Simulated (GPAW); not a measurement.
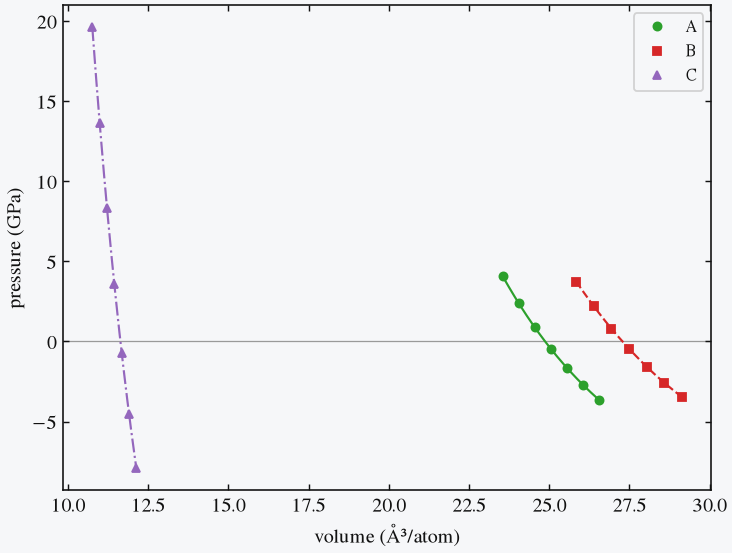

Plotted: pressure against volume, with one curve for each compound, for GaN, HgS and InAs (all in space group F-43m (No. 216)). The labels are replaced by letters.

Method: PAW DFT in plane waves, on a grid or in atomic orbitals, no spin polarisation; energies at scaled volumes of the given cell, shape and fractions fixed, counted from the fit's minimum, third-order Birch-Murnaghan fit (GPAW 26.7.0). Level: PBEsol with D3(BJ).

```
       setting                                                value
   occupations                                          Fermi–Dirac
smearing width                                              0.05 eV
    potentials  PAW data sets made by gpaw setup for the functional
```

Which letter stands for which compound?

A: HgS; B: InAs; C: GaN.

Note: spin-orbit coupling left out, heavy elements (HgS).

Run times: 3 timed runs behind this (PBEsol+D3(BJ) equation of state; inputs of 2 atoms) needed 31 to 84 s of wall time each, on one thread of AMD EPYC 9R45 (Zen 5) or Intel Xeon Platinum 8488C (Sapphire Rapids). The hosts were shared, so the times are rough.
